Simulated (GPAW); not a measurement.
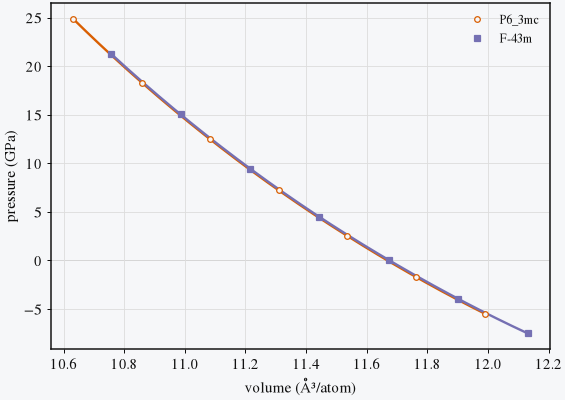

Method: PAW DFT in plane waves, on a grid or in atomic orbitals, no spin polarisation; energies at scaled volumes of the given cell, shape and fractions fixed, counted from the fit's minimum, third-order Birch-Murnaghan fit (GPAW 26.7.0). Level: r2SCAN.

- occupations: Fermi–Dirac
- smearing width: 0.05 eV
- potentials: GPAW PAW data sets (gpaw data 1.2.1)
- wave cutoff: 800 eV

Figure. Pressure against volume, with one curve for each structure, for GaN.

Settings that differ: P6_3mc: k mesh 8×8×4; F-43m: k mesh 10×10×10.

The fitted equilibrium volumes, smallest first, are P6_3mc 11.698, F-43m 11.704 Å³/atom. The fitted bulk moduli, smallest first, are F-43m 212.7, P6_3mc 214.2 GPa. For P6_3mc, the pressure falls from 24.86 GPa at volume 10.63 Å³/atom to −5.47 GPa at 11.99 Å³/atom, and changes sign near 11.67 Å³/atom. For F-43m, the pressure falls from 21.25 GPa at volume 10.76 Å³/atom to −7.50 GPa at 12.13 Å³/atom, and changes sign near 11.68 Å³/atom.

Limits of the calculation: the atomic fractions, and in a volume scan the shape, are frozen while scaling, which makes layered, chain and framework solids too stiff.

Run times: of two timed runs behind this (r2SCAN equation of state; inputs of 2 to 4 atoms), the shorter took 3.8 min of wall time and the longer 5.5 min, on 1 to 4 threads or MPI ranks of AMD EPYC 7R43 (Zen 3) or Arm Neoverse V1. The hosts were shared with other jobs, which can slow a run.
